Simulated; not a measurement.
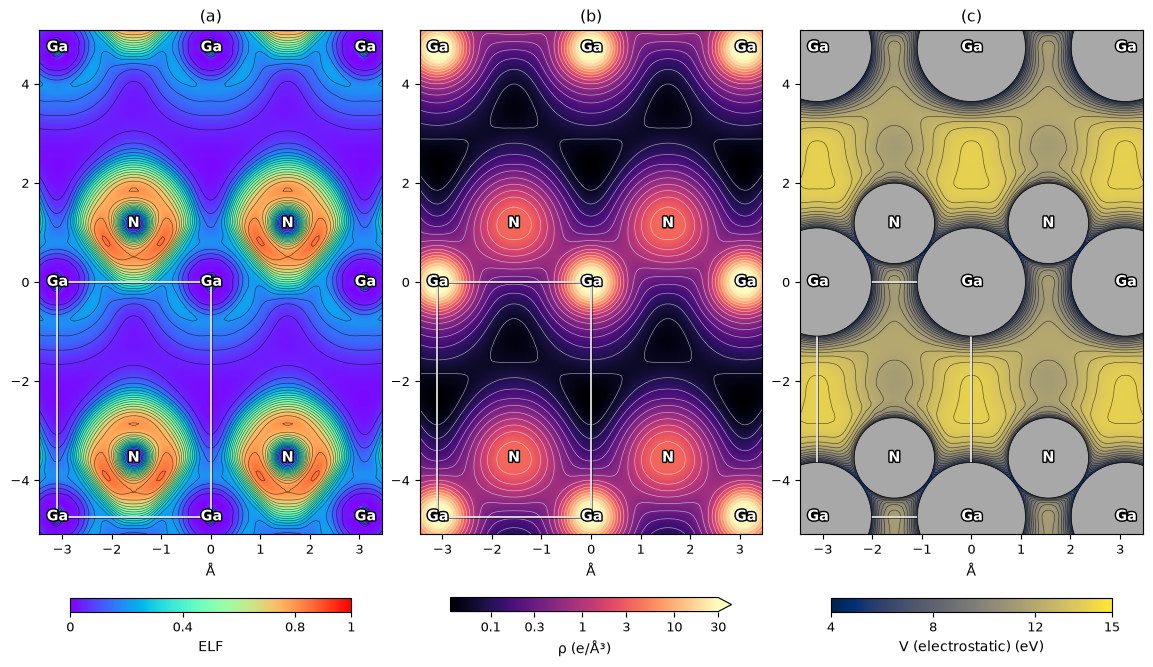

Figure. GaN. (a) ELF; (b) valence pseudo-density; (c) electrostatic potential energy of an electron on the (100) plane of the conventional cell. Grey discs cover the atomic cores in the potential map.

Space group I-4m2; a structure from a database of computed crystals, not necessarily the ambient phase; changed on purpose from its base cell (strain -0.025 along x and y, +0.050 along z, atoms carried along).

Method: DFT r2SCAN, scalar-relativistic, plane waves, PAW.

Core electrons are frozen (PAW), and the valence fields are smoothed inside the atomic spheres.

Q: What does the map show?

A: Atoms in the plane: Ga and N. Ga–N (1.95 Å): the density is about 0.74 e/Å³ at the midpoint; the ELF peaks at about 0.85 in the valence shell of N, 0.7 Å from its nucleus, and is about 0.50 at the midpoint. Between the atoms the lowest density in this plane is 0.04 e/Å³. Outside the cores the potential energy rises away from the atoms and is highest about 1.9 Å from the nearest atoms; its zero is arbitrary.

Run time: the r2SCAN single point behind this (2 atoms in its input) needed 17 s of wall time on one thread of Intel Xeon at 2.5 GHz (Skylake/Cascade Lake), with a peak memory of 0.43 GiB. The host was shared, and the program was a development build.
